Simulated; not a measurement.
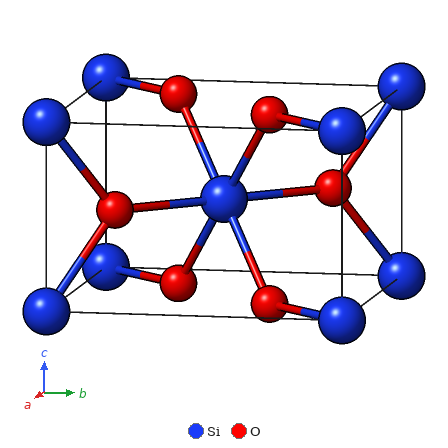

System: SiO₂, space group P4_2/mnm (No. 136). The picture shows the cell.

Starting cell:
```yaml
crystal:
  lattice:
    - [4.23612, 0.00000, 0.00000]
    - [0.00000, 4.23612, 0.00000]
    - [0.00000, 0.00000, 2.69048]
  atoms:
    - { symbol: Si, position: [0.50000, 0.50000, 0.50000] }
    - { symbol: Si, position: [0.00000, 0.00000, 0.00000] }
    - { symbol: O, position: [0.69302, 0.69302, 0.00000] }
    - { symbol: O, position: [0.19302, 0.80698, 0.50000] }
    - { symbol: O, position: [0.30698, 0.30698, 0.00000] }
    - { symbol: O, position: [0.80698, 0.19302, 0.50000] }
```

How it was computed, with an electronic-structure code: all atoms of one element of a crystal moved along a line, all else fixed, by plane-wave density functional theory with PAW datasets, free energies less that of the undisturbed cell; scalar-relativistic. Level: PBE, no spin polarisation.

- wave cutoff: 420 eV
- k mesh: 6×6×8
- occupations: Gaussian
- smearing width: 0.05 eV
- k shift: (0, 0, 0) (mesh steps)
- start: relaxed
- moved element: Si
- direction: (0, 0, −1) (Cartesian unit vector)

The points at displacement −0.15, −0.05, 0.1 and 0.2 follow from computed ones by symmetry.

Predict the energy change against displacement. The displacement takes the values −0.200, −0.150, −0.100, −0.050, 0.000, 0.025, 0.050, 0.075, 0.100, 0.125, 0.150, 0.175, 0.200 Å.

The energy rises on both sides of the starting structure, which is therefore the lowest of these points. The energy change is 0.8899 eV/cell at displacement −0.200 Å and 0.8899 eV/cell at 0.200 Å; the lowest computed point is at displacement 0.000 Å (0.0000 eV/cell), in a single well. The harmonic force constant k (E = k x²/2 near the start) is 43.4 eV/Å².

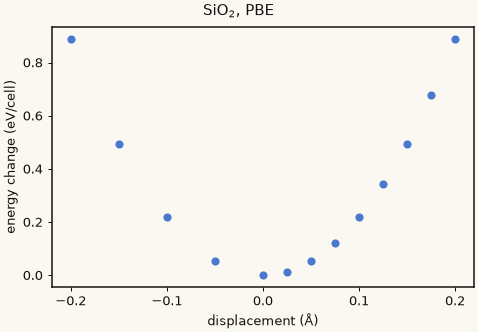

Run times: 9 of the runs behind this (PBE single point; inputs of 6 atoms) took 10 to 17 s of wall time each (median 12 s), on one thread of AMD EPYC 7571. Launch command: `dft run input.yaml --threads 1 --pin off --max-ram 2560MiB --backend cpu --events-out ev --progress --plain --runs-dir out`. The hosts were shared, and the program was a development build.
